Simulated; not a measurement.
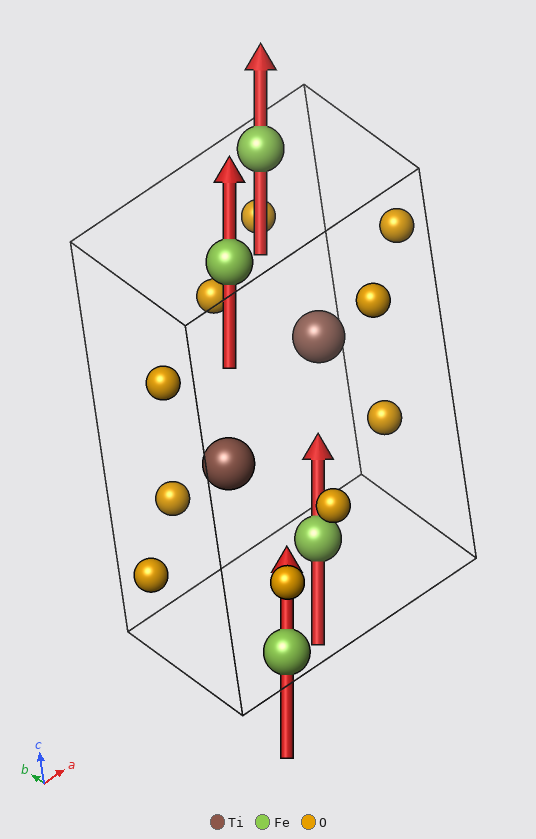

View slightly off an axis, drawn as a spheres-only model. The lines enclose the cell (the run's own, in a reduced setting); boundary atoms appear with their images. Arrows are the site magnetic moments above 0.25 μB (those induced on non-metal atoms are left out); longer means larger, and red and blue are up and down (without spin-orbit coupling the axis itself is arbitrary).

This is the lowest state found for TiFeO$_{3}$. Electronic-structure method: unnamed code, DFT, PAW plane waves, r2SCAN. Parameters: a basis cut at 500 eV, k-points about 0.38 Å⁻¹ apart, Fermi-Dirac smearing of 0.051 eV, collinear spins.

Read the magnetic state from the picture.

Answer. Ferromagnetic (within this cell). Site moments: 2 Fe +3.5 μB. The net spin moment of the whole cell is 8.0 μB, including what lies between the atoms and on sites without an arrow.

The model was built from a structure as deposited in the Crystallography Open Database, scaled to 98.4 % of the listed volume. The atoms were relaxed in a fixed cell with DFT, PAW plane waves, r2SCAN.

Time and hardware: the run behind this (10 atoms in its input) needed 22 min on 2 threads of Arm Neoverse V2. Command: `dft run input.yaml --threads 2 --pin off --max-ram 4096MiB --backend cpu --events-out ev --progress --plain --runs-dir out`. The host was shared, so the time is rough. The program was a development build.
